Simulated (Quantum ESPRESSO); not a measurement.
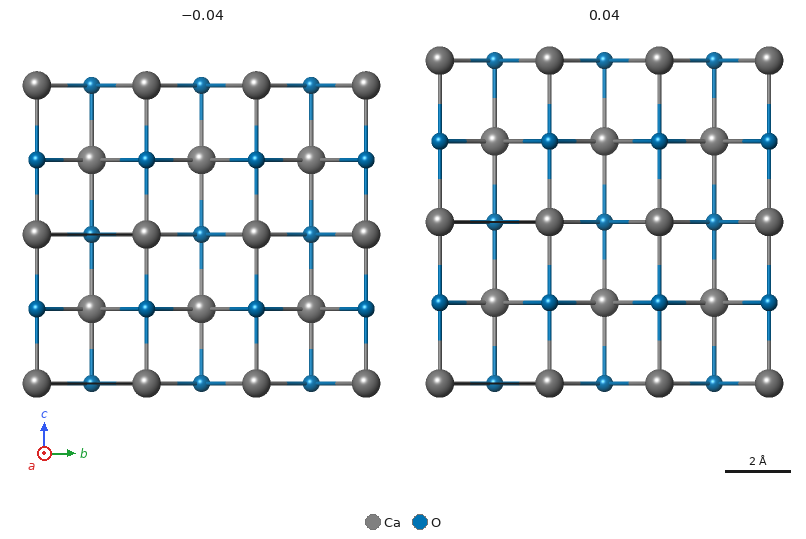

A crystal of CaO (set up in I4/mmm), held at several strains, with the atoms relaxed (per unit of the tabulated number the cell is strained by 1.0 along c). The picture shows the first and the last member. The picture is a ball-and-stick view of the conventional cell (2 times the calculation's cell), repeated 1 × 3 × 2 with one cell outlined, seen along the a axis. Lengths and directions refer to the drawn axes.

Computed with Quantum ESPRESSO 7.5: PBE, SSSP 1.3 efficiency PBE. (plane-wave cutoff 748.3 eV; k-point mesh 10 × 10 × 10; occupations fermi-dirac; smearing width 0.05 eV; no spin polarisation)

```json
{"strain": "−0.04", "energy (meV/atom)": "23.42"}
{"strain": "−0.02", "energy (meV/atom)": "?"}
{"strain": "−0.01", "energy (meV/atom)": "2.38"}
{"strain": "0", "energy (meV/atom)": "0.00"}
{"strain": "0.01", "energy (meV/atom)": "−0.49"}
{"strain": "0.02", "energy (meV/atom)": "0.66"}
{"strain": "0.04", "energy (meV/atom)": "7.12"}
```

Question: Fill in the missing row.

Answer: A parabola through three neighbouring rows (−0.04, −0.01, 0) gives, with Lagrange weights, (0.1667)(23.42) + (1.3333)(2.38) + (−0.5000)(0.00) = 7.08 meV/atom. The calculation gives 6.89 meV/atom. The estimate is 0.19 meV/atom too high. The lowest tabulated energy lies at 0.01, so the unstrained cell isn't a minimum along this strain at this level. From the first member to the last: Ca–O 2.307 → 2.500 Å, Ca–Ca 3.332 → 3.468 Å.

The whole series:

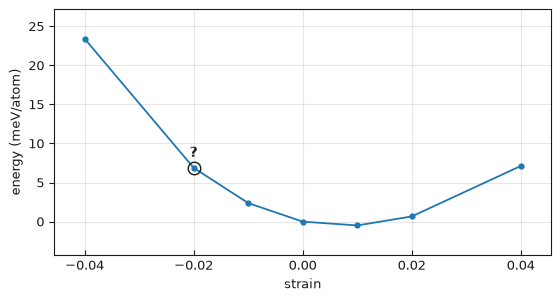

Whether another phase lies lower wasn't checked.

Cost: 7 timed runs behind this (PBE relaxation; inputs of 2 atoms) took 11 to 25 s of wall time each (median 21 s), on one thread of Arm Neoverse V2. Launch command: `OMP_NUM_THREADS=1 pw.x -in pw.in > pw.out`. The hosts were shared with other jobs.
